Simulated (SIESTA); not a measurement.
## Energy of PtTe along an even scaling of the cell

System: PtTe (R-3m, 4 atoms in the cell).
Method: Kohn-Sham DFT of a periodic cell, LDA, PseudoDojo 0.4 standard, converted to PSML, no spin polarisation (SIESTA 5.4.2).

The 7 runs differ only in the geometry, by an even scaling of the cell at fixed fractional positions. The structure derives from an entry of the Crystallography Open Database.

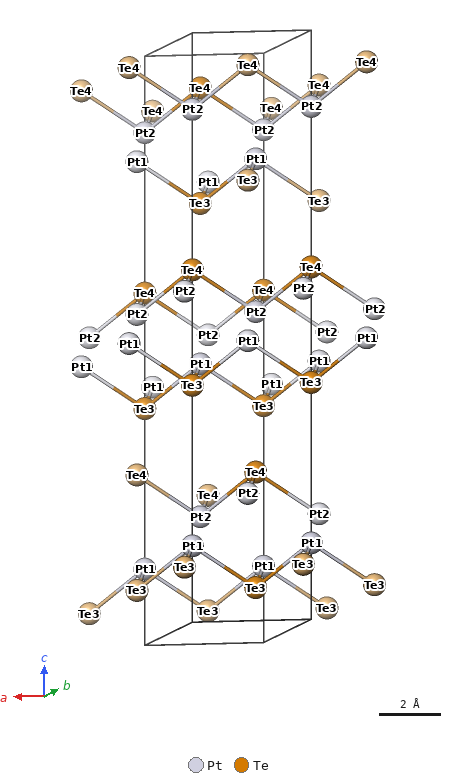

Figure 1. The structure of run 4 (ball-and-stick view of the cell 3 times as large as that of the calculation, set on its symmetry axes, seen at an oblique angle; neighbours outside the cell are drawn fainter; atoms are numbered from 1 in the order of the input). An atom can appear more than once, as a periodic image.

### Input of run 4
```
SystemName                      TePt
SystemLabel                     TePt
NumberOfSpecies                 2
NumberOfAtoms                   4
%block ChemicalSpeciesLabel
  1  78 Pt
  2  52 Te
%endblock ChemicalSpeciesLabel

LatticeConstant                 1.0 Ang
%block LatticeVectors
     1.9815661262     1.1440577364     6.6610334788
    -1.9815661262     1.1440577364     6.6610334788
     0.0000000000    -2.2881154728     6.6610334788
%endblock LatticeVectors
AtomicCoordinatesFormat         Fractional
%block AtomicCoordinatesAndAtomicSpecies
     0.1296666667     0.1296666667     0.1296666667  1  Pt
     0.8703333333     0.8703333333     0.8703333333  1  Pt
     0.4020000000     0.4020000000     0.4020000000  2  Te
     0.5980000000     0.5980000000     0.5980000000  2  Te
%endblock AtomicCoordinatesAndAtomicSpecies

%block kgrid.MonkhorstPack
    8   0   0  0.0
    0   8   0  0.0
    0   0   8  0.0
%endblock kgrid.MonkhorstPack
XC.Functional                   LDA
XC.Authors                      PW92
PAO.BasisSize                   DZP
PAO.EnergyShift                 0.003 Ry
Mesh.Cutoff                     800 Ry
OccupationFunction              FD
ElectronicTemperature           0.05 eV
MaxSCFIterations                120
SCF.MustConverge                false
SCF.Mixer.Method                Pulay
SCF.Mixer.Weight                0.25
SCF.Mixer.History               8
SCF.DM.Tolerance                5.0e-05
SCF.H.Tolerance                 1.0e-03 eV
WriteForces                     true
Charge.Mulliken                 end
BandLinesScale                  ReciprocalLatticeVectors
%block BandLines
    1    0.000000   0.000000   0.000000  \Gamma
   13    0.500000   0.000000   0.000000  L
    8    0.500000   0.186333  -0.186333  B1
    1    0.813667   0.500000   0.186333  B
   14    0.500000   0.500000   0.500000  Z
    7    0.000000   0.000000   0.000000  \Gamma
   15    0.343166   0.000000  -0.343166  X
    1    0.656834   0.343166   0.000000  Q
    7    0.500000   0.500000   0.000000  F
    2    0.656834   0.656834   0.186333  P1
   12    0.500000   0.500000   0.500000  Z
    1    0.500000   0.000000   0.000000  L
    4    0.813667   0.343166   0.343166  P
%endblock BandLines
%block PAO.Basis
  Pt 5
  n=5 0 2
    2.732 0.000
  n=6 0 2
    7.210 0.000
  n=5 1 2
    3.260 0.000
  n=6 1 1
    7.210
  n=5 2 2
    5.681 0.000
  Te 4
  n=5 0 2
    5.613 0.000
  n=5 1 2
    7.253 0.000
  n=4 2 2
    3.260 0.000
  n=5 2 1
    7.253
%endblock PAO.Basis
```

Command:
```bash
siesta < TePt.fdf > TePt.out 2>&1
```

Run 5 has the same physical settings and fractional positions; its lattice vectors (Å) are:
```
   1.994689    1.151634    6.705148
  -1.994689    1.151634    6.705148
   0.000000   -2.303269    6.705148
```

### Results, with one run withheld

```tsv
run	volume per atom (Å³)	free energy per atom, from the lowest run given (meV)	pressure (GPa)
1	21.292	41.43	10.24
2	21.745	17.95	6.45
3	22.198	4.53	3.12
4	22.651	0.00	0.15
5	23.104	?	?
6	23.557	13.89	−4.86
7	24.010	30.64	−6.93
```

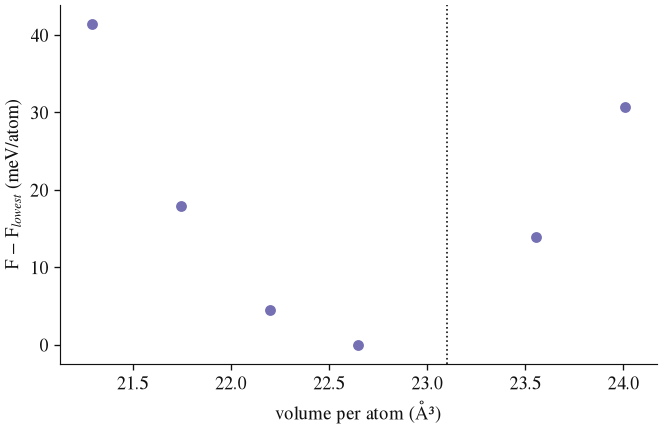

Figure 2. Free energy per atom of the runs given; the dotted line marks run 5.

Fit the runs given and predict run 5.

A cubic polynomial in V^(−2/3) (the Birch–Murnaghan form), fitted to the 6 runs given, misses them by at most 0.01 meV per atom. With x = V^(−2/3) − 0.12532 Å⁻², it reads F = 0.33641 + 1400.4 x + 1.432e+06 x² + 4.9211e+06 x³ (meV per atom). At run 5 it gives 3.42 meV per atom, and the run itself gives 3.40. The slope of the fit gives a pressure −dF/dV of −2.50 GPa there, and the run prints −2.50 GPa. The fit has its minimum at 22.674 Å³ per atom, where V d²F/dV² gives 139 GPa. Cell shape and fractional positions are held, so this is the stiffness under even scaling; the relaxed bulk modulus wasn't computed and can be far lower in a crystal of layers, chains or molecules like this one.

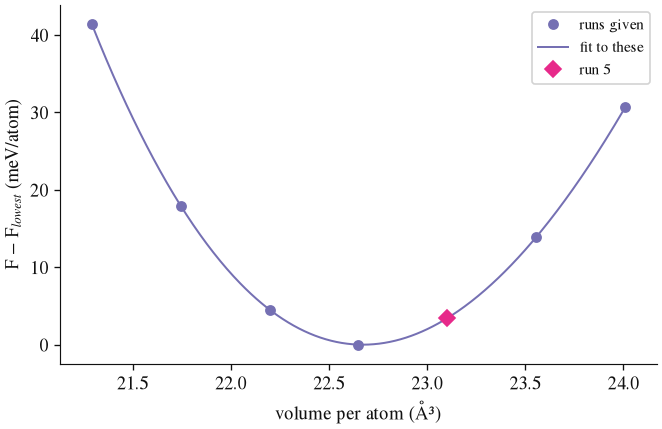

Figure 3. The fit and the withheld run.

### Some lines of the output (run 5)
```
[...]
outcell: Cell volume (Ang**3)        :     92.4165
stepf: Fermi-Dirac step function
siesta: Etot    =    -12796.610406
siesta: FreeEng =    -12796.631821
        iscf     Eharris(eV)        E_KS(eV)     FreeEng(eV)     dDmax    Ef(eV) dHmax(eV)
siesta: E_KS(eV) =           -12805.9194
siesta: E_KS - E_eggbox =    -12805.9194
siesta: Etot    =    -12805.919434
siesta: FreeEng =    -12805.936612
siesta:         Fermi =      -4.195289
siesta: Cell volume =         92.416507 Ang**3
    Orbital volume contribution        =           3.586305 eV
```

Notes: Points of doubt noted for this run: mulliken charges of long orbitals. Spin–orbit coupling is left out, which matters for Pt. With a small basis of atomic orbitals these values can differ much from converged plane-wave results.

Time and hardware: 5 of the runs behind this (LDA single point; inputs of 4 atoms) took 2.8 to 3.4 min of wall time each (median 3.1 min), on one thread of Intel Xeon 6975P-C (Granite Rapids). Launch command: `siesta TePt.fdf > TePt.out 2>&1`. The hosts were shared, so the times are rough.
